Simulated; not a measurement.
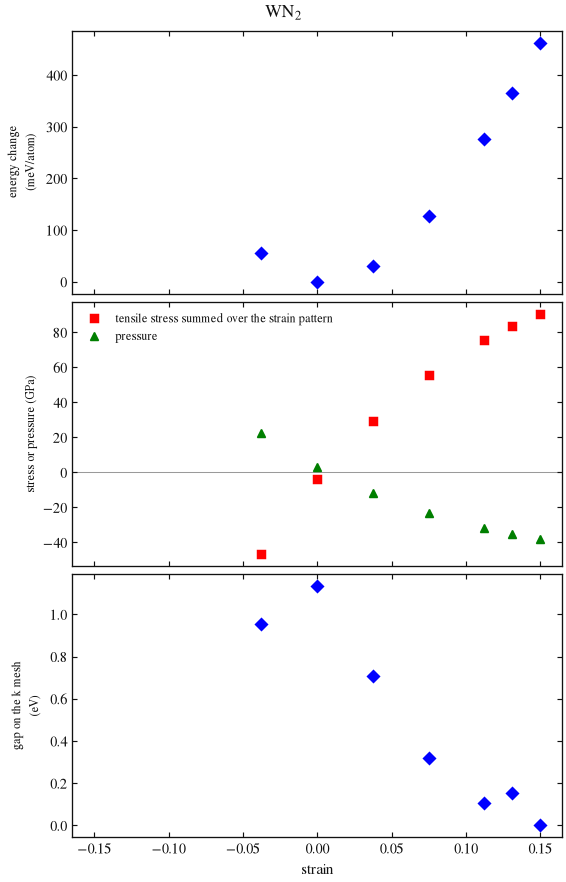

The picture above shows the energy change, tensile stress summed over the strain pattern, pressure and gap on the k mesh against strain for WN₂, space group P-6m2 (No. 187).

The given structure:
```xyz
3
Lattice="2.9164 0.0000 0.0000 -1.4582 2.5257 0.0000 0.0000 0.0000 3.9011" Properties=species:S:1:pos:R:3 pbc="T T T"
W     1.4582    0.8419    1.9506
N     2.9164    0.0000    3.1921
N     2.9164    0.0000    0.7090
```

Method: homogeneous strain of a crystal along one Voigt pattern with engineering shear, fractional coordinates fixed, by plane-wave density functional theory with PAW datasets, free energies less that of the undisturbed cell, pressure positive in compression; scalar-relativistic. Level: PBE, no spin polarisation.

- wave cutoff: 420 eV
- k mesh: 12×12×8
- occupations: Gaussian
- smearing width: 0.05 eV
- k shift: (0, 0, 0) (mesh steps)
- start: as given
- strain pattern: (0, 0, 1, 0, 0, 0) (xx yy zz yz xz xy with engineering shear)

The points at strain −0.1500, −0.1125 and −0.0750 are left out of the plot. What values does the calculation give there?

```csv
strain,energy change (meV/atom),tensile stress summed over the strain pattern (GPa),pressure (GPa),gap on the k mesh (eV)
-0.1500,965,-241,117,0.000
-0.1125,510,-165,78,0.053
-0.0750,216,-99,47,0.578
```

Caveats: gap closes along the scan on a mesh chosen for the insulator; reference crystal is not relaxed.

Run times: 10 of the runs behind this (PBE single point; inputs of 3 atoms) took 2 to 2.9 s of wall time each (median 2.2 s), on one thread of Intel Xeon 6975P-C (Granite Rapids). Launch command: `dft run input.yaml --threads 1 --pin off --max-ram 2560MiB --backend cpu --events-out ev --progress --plain --runs-dir out`. The hosts were shared, so the times are rough. The program was a development build.
